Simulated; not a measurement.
# Geometry relaxation of TaAl$_{3}$

System: TaAl$_{3}$ (I4/mmm, 4 atoms in the cell).
Method: DFT PBEsol, scalar-relativistic, plane waves, PAW, no spin polarisation.

The structure derives from an entry of the Crystallography Open Database. It belongs to a series of runs on one base structure; here: volume × 0.97, shape and atoms relaxed. Figures and captions count atoms from 1; the log counts them from 0 in places.

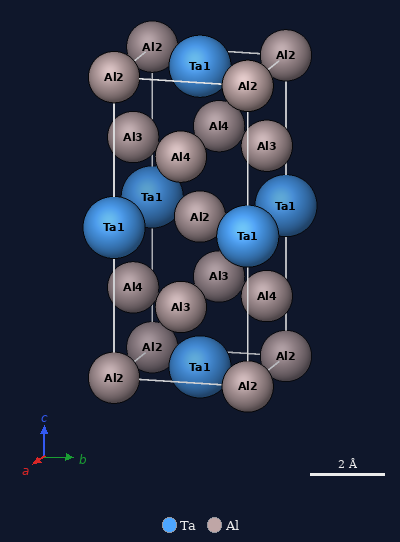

*The starting structure (spheres-only view of the cell 2 times as large as that of the calculation, set on its symmetry axes, seen slightly off an axis; atoms are numbered from 1 in the order of the input). An atom can appear more than once, as a periodic image.*

**Results in brief**

- outcome: converged
- space group (tolerance 0.01 Å): I4/mmm (139)
- electrons treated: 22
- free energy: −11381.3908 eV
- Fermi energy: 12.257 eV
- gap on the k-point mesh: none (metallic)
- pressure: 4.46 GPa
- final volume: 60.47 Å³
- largest force (length of the vector) at the end: under 0.001 eV/Å
- final cell: a = 4.987 Å, b = 4.987 Å, c = 4.987 Å, α = 135.31°, β = 135.31°, γ = 65.05°
- hardware: 1 thread of Arm Neoverse V1, 24 GiB of memory available, shared host
- wall time: 63 s
- peak memory: 0.59 GiB

**Notes**

Spin–orbit coupling is left out, which matters for Ta.

**Input file**
```yaml
crystal:
  lattice:
    - [-1.895219237, 1.895219237, 4.2085416589]
    - [1.895219237, -1.895219237, 4.2085416589]
    - [1.895219237, 1.895219237, -4.2085416589]
  atoms:
    - { symbol: Ta, position: [0.5, 0.5, 0.0] }
    - { symbol: Al, position: [0.0, 0.0, 0.0] }
    - { symbol: Al, position: [0.75, 0.25, 0.5] }
    - { symbol: Al, position: [0.25, 0.75, 0.5] }
basis:
  ecutwfc: 420
kpoints:
  mp_grid: { grid: [16, 16, 16] }
hamiltonian:
  xc: pbesol
scf:
  occupations: { method: gaussian, width: 0.1 }
output:
  forces: true
  stress: true
  eigenvalues: true
  write_density: true
  write_potential: true
  elf: true
  volumetric_format: npy
relax:
  adjacent_minimum: "off"
  f_tol: 0.01
  max_steps: 30
  cell: { stress_tol: 0.1, fix: [volume] }
```

Run as:
```bash
dft run input.yaml --threads 1 --pin off --max-ram 2560MiB --backend cpu --events-out ev --progress --plain --runs-dir out
```

**The program's output**
```
Engine: dft, aarch64-unknown-linux-gnu
Pseudopotentials: kind: paw
Pseudopotential: Ta, paw, valence charge 13, recommended cutoff 420 eV (normal), Ta.paw
Pseudopotential: Al, paw, valence charge 3, recommended cutoff 420 eV (normal), Al.paw
Functional definition: PBEsol
  exchange = pbesol_x
  correlation = pbesol_c
Crystal: 4 atoms, lattice volume = 60.466 Å³
Basis set: ecut = 420 eV, 1187 PW (Γ), exchange–correlation on 72×72×72 points (8 copies of the dense FFT grid, shifted against one another)
Bands: 15, of which v1, the nominal top of the filled ones, is band 11 counted from 1 (10 counted from 0)
Symmetry: 16 space group operations
Space group: I4/mmm (ITA 139), of the structure as read, at distance tolerance 3.9e-5 Å
k-points: 349 of 4096
Non-local potential: Ta, projectors of the file, l = 0: 3, l = 1: 2, l = 2: 2, l = 3: 1
Non-local potential: Al, projectors of the file, l = 0: 2, l = 1: 2, l = 2: 1
PAW form: soft (Blöchl's): semilocal exchange-correlation on the pseudo side does not see the compensation charge
PAW frozen core: Ta, regenerated for the run's functional, and the local potential with it (the file was generated under x = pbe(κ = 0.804, μ = 0.2195149727645171), c = pbe(β = 0.06672455060314922))
PAW frozen core: Al, regenerated for the run's functional, and the local potential with it (the file was generated under x = pbe(κ = 0.804, μ = 0.2195149727645171), c = pbe(β = 0.06672455060314922))
PAW one-centre angular grid: Ta, 590 points (default); XC on 64 Gauss nodes
PAW one-centre angular grid: Al, 110 points (default); XC on 64 Gauss nodes
Initial density: superposition of atomic densities (neutral atoms: chi_scale 0, normalization atom), corrected by the library's trained network
Initial wavefunctions: pseudopotential atomic-orbital guess
Functional: x = pbesol(κ = 0.804, μ = 0.12345679012345678), c = pbesol(β = 0.046)
SCF iter   1: F=—  HF=-11381.393399 eV  |F-HF|=—  |Δ(HF+E_count)|=         —  Δρ=3.38e-3  dr2=1.37e-2  ethr=1.77e-3  ⟨swp⟩=5.7  Hψ=31233  notcnv=0
preconditioner: auto → Kerker (q_TF=auto, 2.305 Å⁻¹)  [metal: Δε(μ)=0.013 eV  Ē_g=6.281 eV  σ=0.100 eV  W_gap=0.07  n_scr=10 (ndim 8)  ℏωp=17.9 eV  f_vac=0.000  D(μ)=0.62/eV (n_scr^D=0)]
SCF iter   2: F=—  HF=-11381.391037 eV  |F-HF|=—  |Δ(HF+E_count)|=   2.36e-3  Δρ=1.39e-3  dr2=1.53e-3  ethr=6.22e-5  ⟨swp⟩=1.1  Hψ=8060  notcnv=0
SCF iter   3: F=—  HF=-11381.390799 eV  |F-HF|=—  |Δ(HF+E_count)|=   2.38e-4  Δρ=4.01e-4  dr2=1.03e-4  ethr=6.96e-6  ⟨swp⟩=2.1  Hψ=6484  notcnv=0
SCF iter   4: F=—  HF=-11381.390784 eV  |F-HF|=—  |Δ(HF+E_count)|=   1.57e-5  Δρ=5.43e-5  dr2=2.21e-6  ethr=4.68e-7  ⟨swp⟩=2.2  Hψ=7437  notcnv=0
SCF iter   5: F=—  HF=-11381.390791 eV  |F-HF|=—  |Δ(HF+E_count)|=   7.64e-6  Δρ=9.01e-6  dr2=1.06e-7  ethr=1.00e-8  ⟨swp⟩=2.0  Hψ=7520  notcnv=0
SCF iter   6: F=-11381.390791 eV  HF=-11381.390791 eV  |F-HF|=8.17e-10  |Δ(HF+E_count)|=   2.22e-8  Δρ=1.56e-6  dr2=1.50e-9  ethr=4.55e-10  ⟨swp⟩=8.3  Hψ=32817  notcnv=0
SCF 1 converged in 6 iterations: F = -11381.390791 eV  dr2 = 1.50e-9
  greatest PAW one-centre occupation: 1.000 electrons in one spin orbital (limit 2), on the Ta atom at site 0 (counted from 0), in its partial waves of l = 0
relax step   1: F+E_penalty+E_count = -11381.39079115 eV  Δ(F+E_penalty+E_count) = +0.000e0 eV  max|allowed force component| = 1.475e-17 eV/Å  Δτ_max = 0.0000 Å  P = +4.464 GPa  Ω = 60.466 Å³  fix = [volume]  reactions: volume +4.464 GPa  (6 SCF iters, dr2 threshold 1.00e-7 eV, accepted)
Initial density: handed on by an earlier stage of this run
Initial wavefunctions: those handed on with the density
iter 1 solved again at ethr=2.27e-8 eV; its pass at ethr=3.10e-3 eV (dr2=4.99e-6 eV) is discarded
SCF iter   1: F=—  HF=-11381.390793 eV  |F-HF|=—  |Δ(HF+E_count)|=         —  Δρ=8.94e-5  dr2=7.57e-6  ethr=2.27e-8  ⟨swp⟩=2.1  Hψ=33536  notcnv=0
preconditioner: auto → Kerker (q_TF=auto, 2.305 Å⁻¹)  [metal: Δε(μ)=0.010 eV  Ē_g=6.291 eV  σ=0.100 eV  W_gap=0.05  n_scr=10 (ndim 8)  ℏωp=17.9 eV  f_vac=0.000  D(μ)=0.64/eV (n_scr^D=0)]
SCF iter   2: F=—  HF=-11381.390799 eV  |F-HF|=—  |Δ(HF+E_count)|=   6.09e-6  Δρ=4.94e-5  dr2=2.49e-6  ethr=2.27e-8  ⟨swp⟩=2.1  Hψ=7229  notcnv=0
SCF iter   3: F=—  HF=-11381.390798 eV  |F-HF|=—  |Δ(HF+E_count)|=   8.40e-7  Δρ=5.62e-6  dr2=4.69e-8  ethr=1.13e-8  ⟨swp⟩=2.2  Hψ=7369  notcnv=0
SCF iter   4: F=-11381.390798 eV  HF=-11381.390798 eV  |F-HF|=2.12e-9  |Δ(HF+E_count)|=   1.44e-8  Δρ=1.90e-6  dr2=2.92e-9  ethr=1.47e-10  ⟨swp⟩=7.2  Hψ=27536  notcnv=0
SCF 2 converged in 4 iterations: F = -11381.390798 eV  dr2 = 2.92e-9
relax step   2: F+E_penalty+E_count = -11381.39079813 eV  Δ(F+E_penalty+E_count) = -6.975e-6 eV  max|allowed force component| = 1.041e-17 eV/Å  Δτ_max = 0.0000 Å  P = +4.461 GPa  Ω = 60.466 Å³  energy of the carried Pulay correction = +2.014e-6 eV  fix = [volume]  reactions: volume +4.461 GPa  (4 SCF iters, dr2 threshold 3.23e-8 eV, accepted)
Initial wavefunctions: pseudopotential atomic-orbital guess (no wavefunctions were taken with the density)
iter 1 solved again at ethr=4.02e-8 eV; its pass at ethr=3.10e-3 eV (dr2=8.85e-6 eV) is discarded
SCF iter   1: F=—  HF=-11381.390792 eV  |F-HF|=—  |Δ(HF+E_count)|=         —  Δρ=2.25e-6  dr2=3.30e-9  ethr=4.02e-8  ⟨swp⟩=3.0  Hψ=46369  notcnv=0
preconditioner: auto → Kerker (q_TF=auto, 2.305 Å⁻¹)  [metal: Δε(μ)=0.011 eV  Ē_g=6.291 eV  σ=0.100 eV  W_gap=0.06  n_scr=10 (ndim 8)  ℏωp=17.9 eV  f_vac=0.000  D(μ)=0.64/eV (n_scr^D=0)]
SCF iter   2: F=—  HF=-11381.390800 eV  |F-HF|=—  |Δ(HF+E_count)|=   7.23e-6  Δρ=1.23e-6  dr2=1.06e-9  ethr=1.50e-11  ⟨swp⟩=2.1  Hψ=9138  notcnv=0
SCF iter   3: F=-11381.390800 eV  HF=-11381.390800 eV  |F-HF|=8.73e-11  |Δ(HF+E_count)|=  3.73e-10  Δρ=3.43e-7  dr2=1.26e-10  ethr=1.00e-12  ⟨swp⟩=4.7  Hψ=27946  notcnv=0
SCF 3 converged in 3 iterations: F = -11381.390800 eV  dr2 = 1.26e-10
relax step   3: F+E_penalty+E_count = -11381.39079961 eV  Δ(F+E_penalty+E_count) = -1.481e-6 eV  max|allowed force component| = 6.939e-18 eV/Å  Δτ_max = 0.0000 Å  P = +4.461 GPa  Ω = 60.466 Å³  fix = [volume]  reactions: volume +4.461 GPa  stress off target by 9.09e-2 GPa on what of the cell is left free  SCF on the basis re-selected at this cell (its energy is not comparable with the rows above)  (3 SCF iters)
```

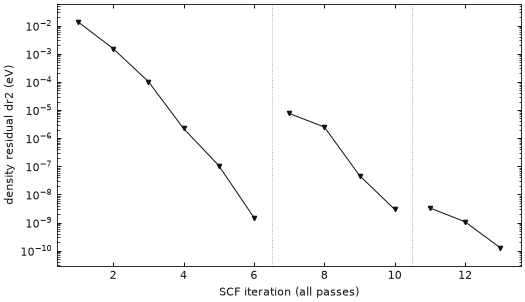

*Convergence of the self-consistent field: density residual dr2 against the SCF iteration. The dotted lines part the SCF passes of the relaxation: geometry steps, rejected trials and re-solves on a re-selected basis.*

The passes take 6, 4 and 3 iterations.

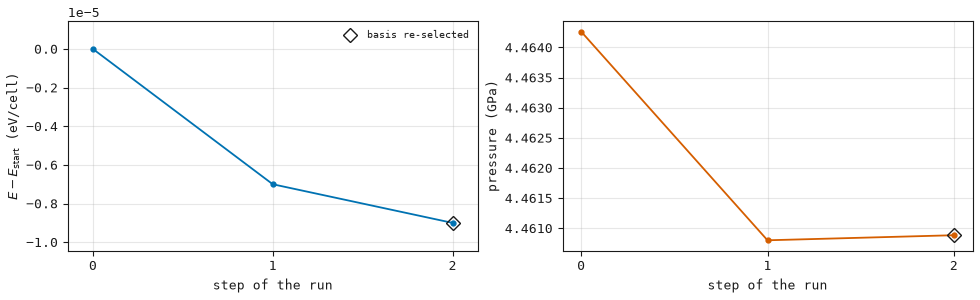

*Progress of the relaxation, step by step (the first geometry is step 0 here and step 1 in the log).*

After 1 geometry step the energy has fallen by next to nothing (0.0 meV per cell of the calculation). All forces vanish by symmetry, so only the cell relaxes. Pressure: 4.46 GPa at the start and 4.46 GPa at the end. No atom moves by more than 0.005 Å relative to the cell. The space group stays I4/mmm (No. 139). A last SCF at the same geometry on a re-selected plane-wave basis shifts the energy by next to nothing (0.0 meV per cell of the calculation). (Atoms are counted from 1 in the order of the input.)

```
basis re-selected at this cell: Δ(F+E_penalty+E_count) = -1.481e-6 eV, ΔP = +0.000 GPa vs the last step (what re-selecting the basis moved, of the pressure what is left beyond the Pulay correction that the steps carried, after the strain that the cell walked since its last selection, with what the two solves' SCF thresholds leave and, on support functions, any second-order correction that the steps lacked; it is no measure of the basis error at this ecutwfc). This SCF's stress stands 9.09e-2 GPa from its target on what of the cell is left free (relax.cell.stress_tol is 1.00e-1 GPa) and its largest allowed force component is 6.94e-18 eV/Å (relax.f_tol is 1.00e-2 eV/Å): within both
SCF converged after 3 iterations
Free energy (F): -11381.390800 eV
Harris-Foulkes:  -11381.390800 eV  (|F-HF|=8.73e-11)
Internal energy: -11381.387585 eV  (E = F + TS)
E sigma→0 (E₀):  -11381.389192 eV
Entropy (-TS):   -0.003214 eV (-0.804 meV/atom)
Fermi energy:    12.257340 eV
--- Per-component energies (eV) ---
  E_band       = -126.603414
  E_kinetic    = 442.778557
  E_local      = -942.395537  (includes V_loc(G=0)·N_el)
  E_nonlocal   = 50.221894
  E_hartree    = 373.138152
  E_xc         = -338.493579
  E_vxc        = -295.530036  (∫ρ·V_xc dr)
  E_paw        = -9638.327755  (= ΣΔE_a)
  E_vpaw       = -127.954557  (= ΣTr[D̂ρ^β])
  E_aug_tail   = 0.000135  (compensation charges beyond the density's cutoff)
  E_ewald      = -1328.580515
  E_core_change = 0.271064  (= ΣΔE_core)
  E_smearing   = -0.003214  (= −TS)
  E_closure    = 0.000000  (closes the sum)
  Σ components = -11381.390800   (vs F -11381.390800, Δ=0.00e0)
--- Forces (eV/Å), atoms counted from 1 ---
  atom   1  Ta     0.00000000     0.00000000    -0.00000000
  atom   2  Al     0.00000000     0.00000000     0.00000000
  atom   3  Al     0.00000000     0.00000000     0.00000000
  atom   4  Al    -0.00000000     0.00000000     0.00000000
  max |Σ_I F_I| component: 1.39e-17 eV/Å
--- Stress (GPa, compression-positive) ---
        4.415417       0.000000      -0.000000
        0.000000       4.415417       0.000000
       -0.000000       0.000000       4.551819
  P = ⅓ Tr σ = 4.4609 GPa (44.609 kbar)
--- Band table (eV; the first three rows and the last of 349) ---
  k-point 0: bands = ["-55.1905", "-21.8418", "-21.8418", "-21.6605", "1.1037", "8.1722", "9.2218", "9.2518", "9.9433", "9.9433", "12.4199", "13.6364", "13.6364", "14.2076", "14.2435"]
  k-point 1: bands = ["-55.1904", "-21.8441", "-21.8437", "-21.6602", "1.1959", "8.2567", "8.9768", "9.2280", "9.6973", "10.2084", "11.8929", "13.7503", "13.8138", "14.1595", "14.5602"]
  k-point 2: bands = ["-55.1902", "-21.8504", "-21.8491", "-21.6593", "1.4693", "8.5021", "8.6109", "9.1382", "9.1727", "10.5897", "10.9014", "13.9827", "14.0314", "14.0480", "15.4056"]
  k-point 348: bands = ["-55.1904", "-21.8423", "-21.8423", "-21.6673", "3.2890", "3.4173", "8.6970", "10.8956", "10.8956", "10.9106", "12.2040", "12.2040", "12.6389", "15.2217", "17.6871"]
--- Relaxed structure (2 steps of the walk, 2 accepted, 1 SCFs on fresh bases) ---
  F+E_penalty+E_count = -11381.39079961 eV   max|allowed force component| = 6.939e-18 eV/Å   (the final SCF, on the basis selected at the relaxed cell)
  cell:  # Å, volume = 60.4659 Å³
    - [-1.895980294719737, 1.895980294719737, 4.2051636699121975]
    - [1.895980294719737, -1.895980294719737, 4.2051636699121975]
    - [1.895980294719737, 1.895980294719737, -4.2051636699121975]
  atoms:
    - { symbol: Ta, position: [0.5, 0.5, -7.683602938341883e-36] }
    - { symbol: Al, position: [-1.9466354047230534e-36, -1.0878118539431727e-35, -8.53452832872162e-36] }
    - { symbol: Al, position: [0.7500000000000001, 0.25, 0.5000000000000001] }
    - { symbol: Al, position: [0.25, 0.7500000000000001, 0.5000000000000001] }
```

**Trajectory as extended XYZ (Å, eV, eV/Å), 3 frames, from step=1 to step=3**
```
4
Lattice="-1.8952 1.8952 4.2085 1.8952 -1.8952 4.2085 1.8952 1.8952 -4.2085" Properties=species:S:1:pos:R:3:forces:R:3 step=1 energy=-11381.39079 pressure_GPa=4.46
Ta    0.0000    0.0000    4.2085    0.0000   0.0000   0.0000
Al    0.0000    0.0000    0.0000    0.0000   0.0000   0.0000
Al    0.0000    1.8952    2.1043    0.0000   0.0000   0.0000
Al    1.8952    0.0000    2.1043    0.0000   0.0000   0.0000
4
Lattice="-1.8960 1.8960 4.2052 1.8960 -1.8960 4.2052 1.8960 1.8960 -4.2052" Properties=species:S:1:pos:R:3:forces:R:3 step=2 energy=-11381.39080 pressure_GPa=4.46
Ta    0.0000    0.0000    4.2052    0.0000   0.0000   0.0000
Al    0.0000    0.0000    0.0000    0.0000   0.0000   0.0000
Al    0.0000    1.8960    2.1026    0.0000   0.0000   0.0000
Al    1.8960    0.0000    2.1026    0.0000   0.0000   0.0000
4
Lattice="-1.8960 1.8960 4.2052 1.8960 -1.8960 4.2052 1.8960 1.8960 -4.2052" Properties=species:S:1:pos:R:3:forces:R:3 step=3 energy=-11381.39080 pressure_GPa=4.46
Ta    0.0000    0.0000    4.2052    0.0000   0.0000   0.0000
Al    0.0000    0.0000    0.0000    0.0000   0.0000   0.0000
Al    0.0000    1.8960    2.1026    0.0000   0.0000   0.0000
Al    1.8960    0.0000    2.1026    0.0000   0.0000   0.0000
```

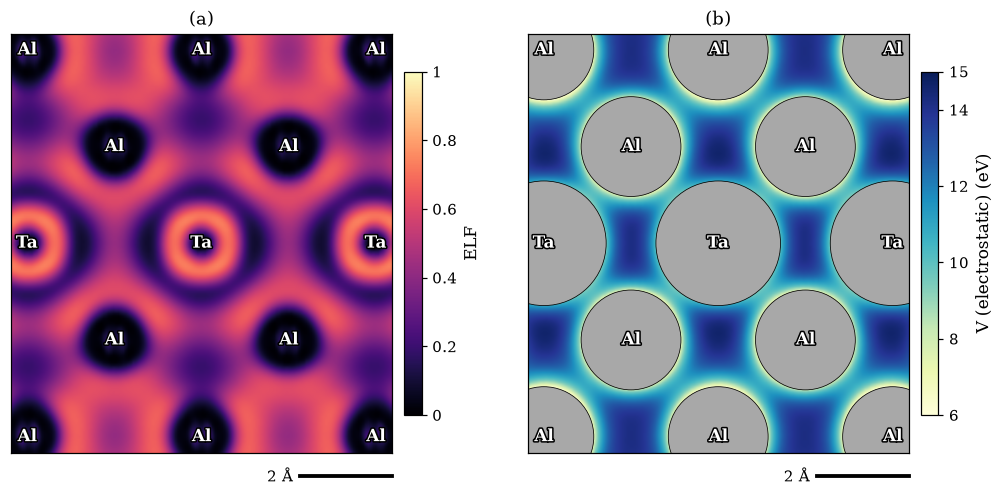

*(a) ELF; (b) electrostatic potential (local pseudopotential plus Hartree) felt by an electron on the (100) plane of the conventional cell. Grey discs, where drawn, cover atomic cores.*

Ta–Al (2.83 Å): the ELF is about 0.40 at the midpoint, which marks metallic bonding. Al–Al (2.83 Å): the ELF is about 0.55 at the midpoint, which marks metallic bonding. The strong features right at Ta lie inside the PAW spheres (semicore, d or f shells) and say nothing about bonding. Outside the cores the potential energy rises away from the atoms and is highest about 1.9 Å from the nearest atoms; outside the discs it spans about 8 eV, and its zero is arbitrary. The plotted fields are those of the smooth pseudo-waves, so they aren't physical inside the PAW spheres.

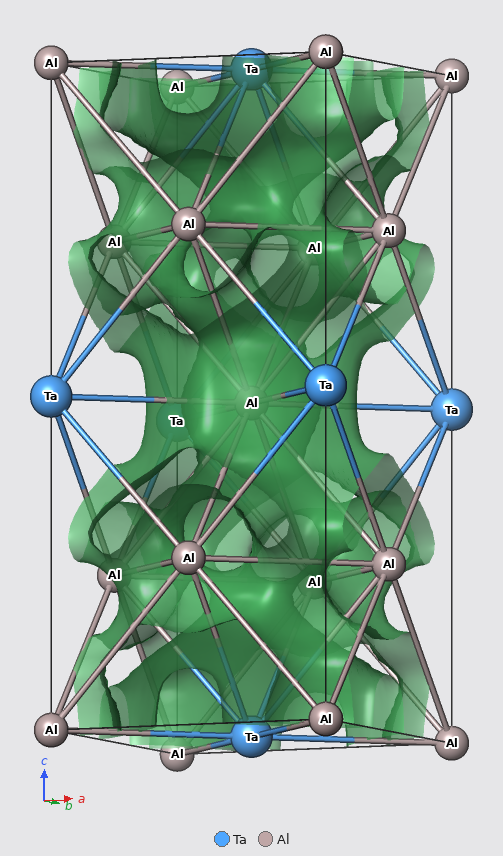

*Isosurface of the electron localisation function at 0.55 (green), seen at an oblique angle. Only the valence region is drawn (cores and ρ < 0.01 e/Å³ removed). Sticks mark near contacts. The outline is the cell set on symmetry axes.*

The ELF exceeds this value in one network that runs through the whole crystal, counted in one cell of 8 atoms. Along the contacts the grid gives the following. Ta–Al (2.68 Å): the ELF is about 0.40 at the midpoint, as expected for metallic bonding. Al–Al (2.68 Å): the ELF peaks at about 0.65 between the atoms.
